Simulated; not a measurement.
Here is a crystal structure:

```cif
data_structure
_symmetry_space_group_name_H-M 'P 1'
_symmetry_Int_Tables_number 1
_cell_length_a 6.3931
_cell_length_b 5.2086
_cell_length_c 28.6358
_cell_angle_alpha 90.000
_cell_angle_beta 90.000
_cell_angle_gamma 90.000
_cell_volume 953.54
loop_
_atom_site_label
_atom_site_type_symbol
_atom_site_fract_x
_atom_site_fract_y
_atom_site_fract_z
_atom_site_occupancy
Ga1 Ga 0.50000 0.00081 0.33730 1
Ga2 Ga 0.00000 0.00081 0.33730 1
N1 N 0.50000 0.62419 0.33730 1
N2 N 0.00000 0.62419 0.33730 1
Ga3 Ga 0.75000 0.50081 0.36952 1
Ga4 Ga 0.25000 0.50081 0.36952 1
N3 N 0.75000 0.12419 0.36952 1
N4 N 0.25000 0.12419 0.36952 1
Ga5 Ga 0.75000 0.00081 0.43397 1
Ga6 Ga 0.25000 0.00081 0.43397 1
N5 N 0.75000 0.62419 0.43397 1
N6 N 0.25000 0.62419 0.43397 1
Ga7 Ga 0.00013 0.49985 0.46683 1
Ga8 Ga 0.49989 0.49921 0.46622 1
N7 N 0.00011 0.12310 0.46699 1
N8 N 0.49994 0.12328 0.46664 1
Ga9 Ga 0.00037 0.99780 0.53119 1
Ga10 Ga 0.49966 0.99706 0.53065 1
N9 N 0.00024 0.62338 0.53162 1
N10 N 0.49943 0.62344 0.53001 1
Ga11 Ga 0.25230 0.50564 0.56432 1
Ga12 Ga 0.74811 0.50527 0.56365 1
N11 N 0.25034 0.12966 0.56223 1
N12 N 0.74951 0.12904 0.56164 1
H1 H 0.50003 0.09694 0.28498 1
H2 H 0.99997 0.09684 0.28497 1
H3 H 0.50000 0.55708 0.30368 1
H4 H 0.99999 0.55734 0.30366 1
O1 O 0.29689 0.65875 0.62181 1
O2 O 0.73096 0.63832 0.62385 1
H5 H 0.19406 0.59954 0.64505 1
H6 H 0.57952 0.64795 0.63188 1
H7 H 0.25295 0.04913 0.59516 1
H8 H 0.74961 0.05849 0.59534 1
Si1 Si 0.88646 0.38723 0.68254 1
H9 H 0.76797 0.55718 0.71503 1
H10 H 0.75402 0.16613 0.66681 1
H11 H 0.06347 0.26670 0.71035 1
```

What does this file describe?

Answer. The formula is Ga$_{12}$SiH$_{11}$N$_{12}$O$_{2}$. The cell holds 38 atoms (12 Ga, 1 Si, 11 H, 12 N, 2 O), Z = 1. Each O is bonded to one Ga and one H in a bent arrangement (1.85 to 1.86 Å to Ga, 0.99 to 1.00 Å to H). Si is linked to three H in a trigonal pyramidal arrangement at 1.49 to 1.52 Å.

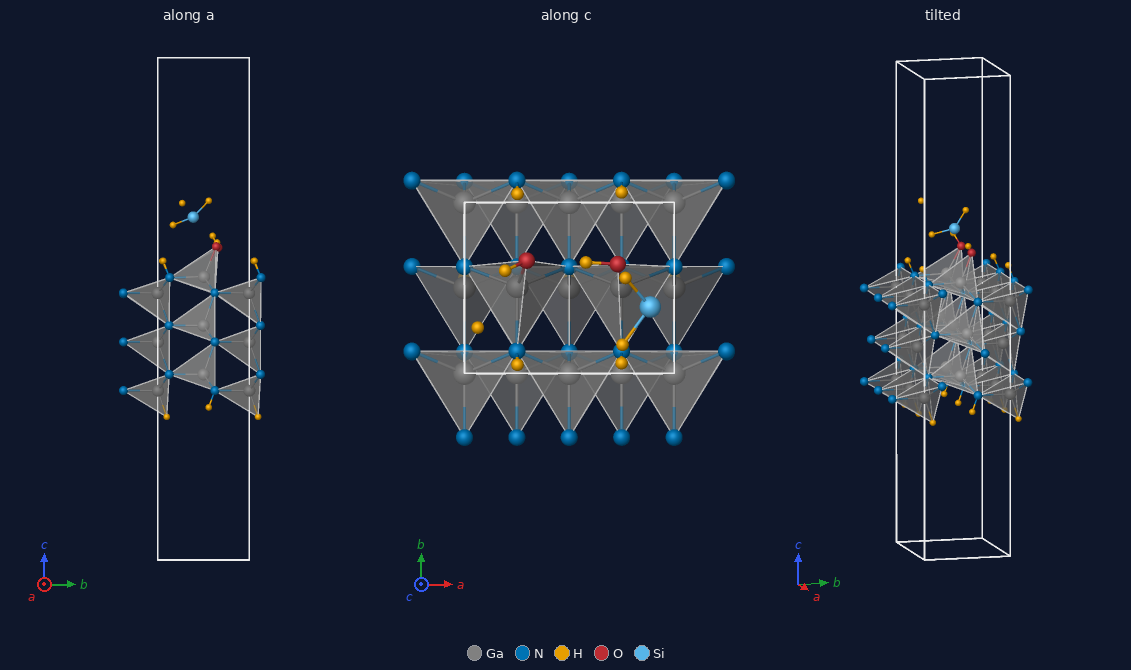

Crystal structure, polyhedral style, seen along the a axis, along the c axis and slightly off an axis. One simulation cell is framed, with atoms on its boundary repeated. Some neighbours outside the box are added.

The starting point was a structure based on an entry of the Crystallography Open Database, from which, or from its relaxed cell, a slab was cut and an adsorbate added. The atoms were relaxed in a fixed cell with DFT PBE+D3(BJ), scalar-relativistic, plane waves, PAW, but for twelve held in place.

Some atoms or directions were held in place while the rest relaxed, and force components of up to 0.9 eV/Å remain.

The PBE+D3(BJ) relaxation behind this (38 atoms in its input) took 10 min on 8 threads of Intel Xeon Platinum 8488C (Sapphire Rapids), with a peak memory of 5.6 GiB. Launch command: `dft run input.yaml --threads 8 --pin off --max-ram 20480MiB --backend cpu --events-out ev --progress --plain --runs-dir out`. The host was shared with other jobs. The program was a development build.
